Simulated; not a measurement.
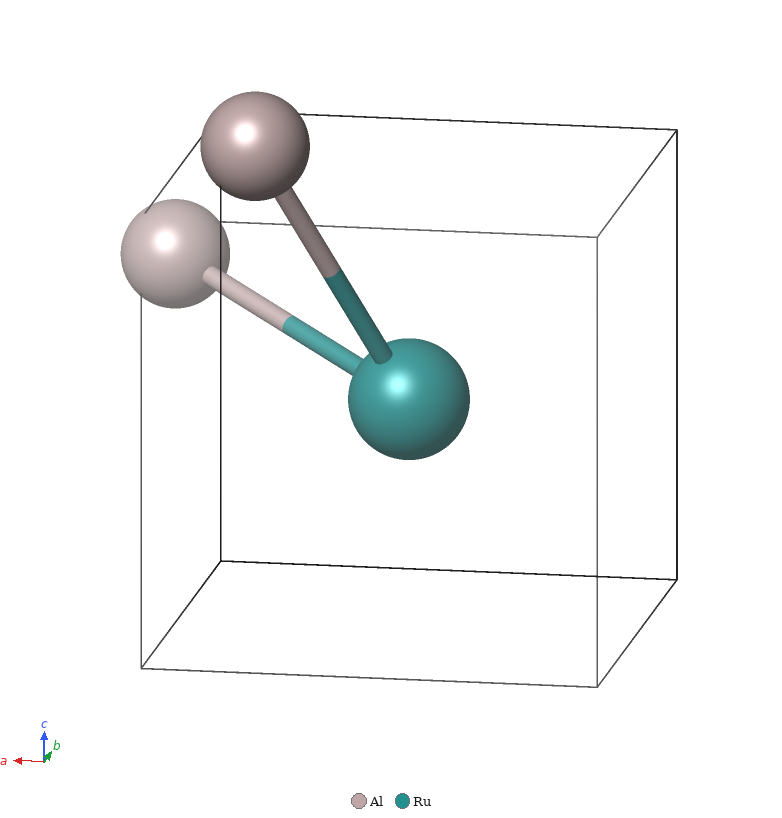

Structure drawing (ball-and-stick), viewed from a general direction. The wireframe shows the simulation cell.

The calculation's input:
```yaml
crystal:
  lattice:
    - [2.9916, 0.0, 0.0]
    - [0.0, 2.9916, 0.0]
    - [0.0, 0.0, 2.9916]
  atoms:
    - { symbol: Al, position: [-0.0752105897, 0.0, -0.0752105897] }
    - { symbol: Ru, position: [0.5, 0.5, 0.5] }
basis:
  ecutwfc: 420
kpoints:
  mp_grid: { grid: [16, 16, 16] }
hamiltonian:
  xc: pbe
scf:
  occupations: { method: gaussian, width: 0.15 }
output:
  forces: true
  stress: true
  eigenvalues: true
```
Run as:
```sh
dft run input.yaml --threads 1 --pin off --max-ram 2560MiB --backend cpu --events-out ev --progress --plain --runs-dir out
```

Electronic-structure method: DFT PBE, scalar-relativistic, plane waves, PAW. Parameters: E_cut = 420 eV, a 16×16×16 k-point grid, Gaussian smearing of 0.15 eV, no spin polarisation.

> How large a gap does the method give, if there is one?

No gap: in this calculation bands cross the Fermi level.

> Under what pressure is the structure?

The computed pressure is 10.5 GPa (compressed: it would expand). The stress isn't hydrostatic: its largest component is 13.7 GPa in size.

The cell started as a structure as deposited in the Crystallography Open Database. The cell was then strained or its atoms displaced on purpose. The program was used for an electronic-structure calculation on it.

At this level of theory the run's own cell isn't at rest (compressed, at 11 GPa and forces up to 2.8 eV/Å), so its distances can differ from those at equilibrium, the more so the softer the solid.

Timing: the PBE single point behind this (2 atoms in its input) took 38 s of wall time on one thread of Intel Xeon at 2.5 GHz (Skylake/Cascade Lake), with a peak memory of 0.57 GiB. The host was shared, and the program was a development build.
